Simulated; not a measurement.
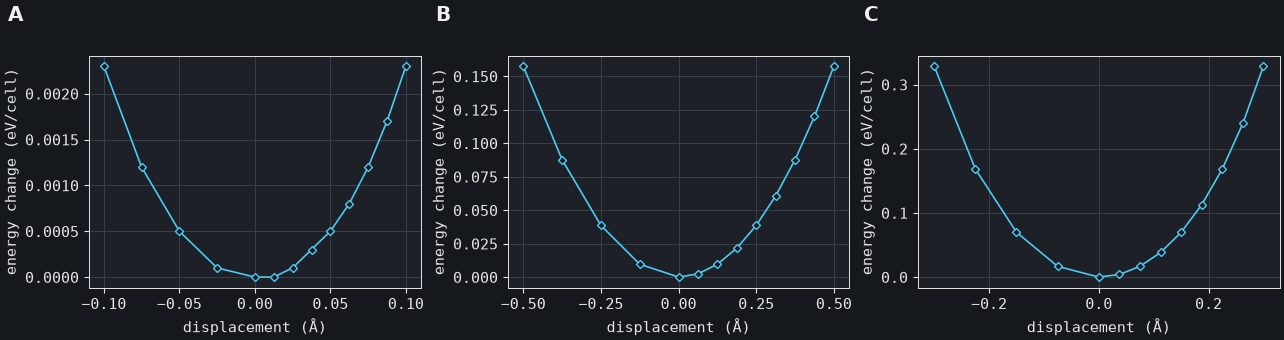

Each panel shows the energy change against displacement for one of these solids: CdF₂, Fm-3m (No. 225), 12.4 Å³/atom, moved element Cd, direction [0.57735, 0.57735, 0.57735]; CsBr, Pm-3m (No. 221), 35.5 Å³/atom, moved element Cs, direction [0.0, 1.0, 0.0]; SnSe, Fm-3m (No. 225), 25.6 Å³/atom, moved element Sn, direction [0.0, -0.70711, -0.70711].

Calculation: all atoms of one element of a crystal moved along a line, all else fixed, by plane-wave density functional theory with PAW datasets, free energies less that of the undisturbed cell, pressure positive in compression; scalar-relativistic. Level: LDA, no spin polarisation.

Question: Match the panels to the solids.

Answer: A is SnSe (energy change from 0.0000 eV/cell to 0.0023 eV/cell); B is CsBr (energy change from 0.0000 eV/cell to 0.1576 eV/cell); C is CdF₂ (energy change from 0.0000 eV/cell to 0.3286 eV/cell).

Run times: 27 of the runs behind this (LDA single point; inputs of 2 to 3 atoms) took 1.4 to 11 s of wall time each (median 5.5 s), on one thread of Intel Xeon at 2.5 GHz (Skylake/Cascade Lake), where recorded. Some hosts were shared with other jobs. The program was a development build.
